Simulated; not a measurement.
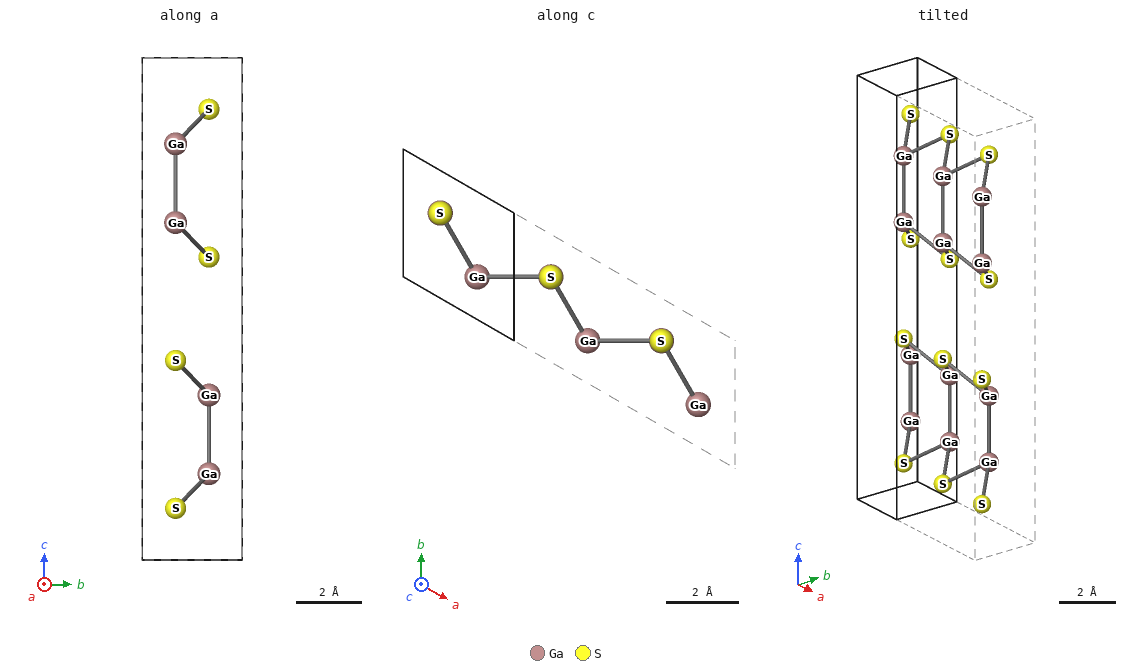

View along the a axis, along the c axis and slightly off an axis, drawn as a ball-and-stick model. A block of 3×1×1 cells is shown, with one conventional unit cell in solid outline. Cell: a = 3.580 Å, b = 3.580 Å, c = 15.563 Å, α = 90.00°, β = 90.00°, γ = 120.00°.

Caption:

Formula: GaS. It is primitive hexagonal, space group P6_3/mmc (No. 194). Counting shared atoms by their share gives 4 Ga, 4 S, or 8 atoms. About every Ga there are three S and one Ga in a distorted tetrahedral arrangement (about 2.3 Å to S, 2.4 Å to Ga). The coordination shell of S holds three Ga in a trigonal pyramidal arrangement at about 2.3 Å. The contacts within bonding distance build GaS layers parallel to (001).

The starting point was a structure as deposited in the Crystallography Open Database. Earlier steps of the study may have refined or changed the cell and positions. The program was used for an electronic-structure calculation on it.

Time and hardware: the PBE0 single point behind this (8 atoms in its input) needed 2.5 min of wall time on one NVIDIA H100 GPU, with 2 threads of AMD EPYC 7R13 (Zen 3). The host was shared with other jobs. The program was a development build.
